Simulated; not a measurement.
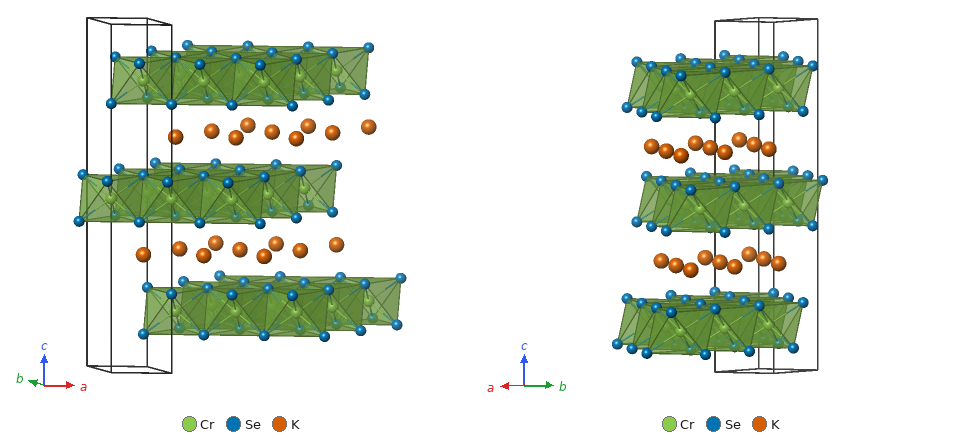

Polyhedra are drawn about Cr (bonds: Cr–Se below 2.9 Å); other atoms are plain spheres. Two views of the same piece.

System KCrSe₂ (space group R-3m, No. 166); source of the atomic positions: the geometry relaxed at fixed volume with DFT r2SCAN, scalar-relativistic, plane waves, PAW.

Sharing among the drawn polyhedra:

| site | polyhedron | corner-sharing neighbours | edge-sharing | face-sharing | bond (Å) |
| --- | --- | --- | --- | --- | --- |
| Cr | CrSe6 octahedron | 0 | 6 | 0 | 2.57 |

They form layers of edge-sharing octahedra parallel to (001). Their corner atoms also have K as close neighbours (those links are not drawn).

Time and hardware: the r2SCAN fixed-volume relaxation behind this (4 atoms in its input) took 5 min of wall time on one thread (processor not recorded). The program was a development build.
